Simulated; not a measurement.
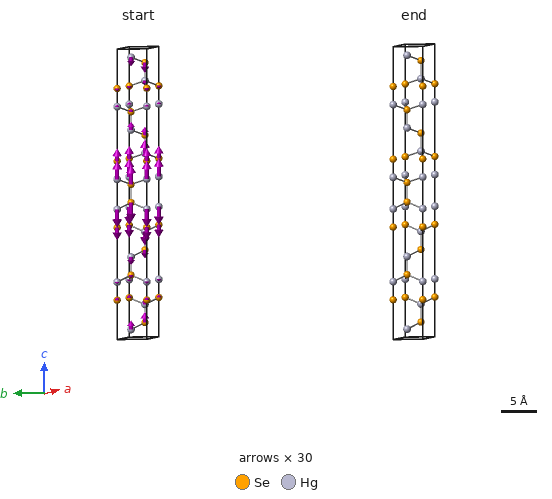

The structure of an interface cell of composition HgSe before (left) and after (right) a relaxation, at one scale. The purple arrows give the displacements (the part carried along by the change of the cell is left out), magnified 30 times.

A ball-and-stick model of the cell of the calculation, seen from a free direction.

Case: symmetric tilt boundary Sigma 3 (1 1 1), mirror between the next planes, shift [0, 0].

Computed with DFT PBEsol, scalar-relativistic, plane waves, PAW. (plane-wave cutoff 420 eV; k-point mesh 12 × 12 × 1; occupations gaussian; smearing width 0.1 eV; no spin polarisation; cell relaxed at fixed a, b, alpha, beta, gamma; force threshold 0.02 eV/Å; at most 60 steps)

> Summarise the run.

The run was cut off at its time limit before it had confirmed the relaxation, so the last structure need not be the relaxed one. Over 4 geometry steps the energy falls by 82.6 meV per cell of the calculation. The largest force component goes from 0.51 to 0.011 eV/Å. The pressure goes from 0.47 to 0.02 GPa. The largest moves relative to the cell, 0.097 Å, are those of Se atoms. By element the largest moves are Se 0.097 Å, Hg 0.090 Å. The drawn cell changes as follows: a = b unchanged at 4.337 Å, c 42.497 → 42.860 Å (+0.9 %); the volume changes by +0.9 %. Near-neighbour distances that change, for instance: Se–Se 2.649 → 2.865 Å, Hg–Hg 2.663 → 2.774 Å, Hg–Se 2.656 → 2.651 Å. Cost: 38 min on 2 threads of Arm Neoverse V1 (shared host), peak memory 3.5 GiB.
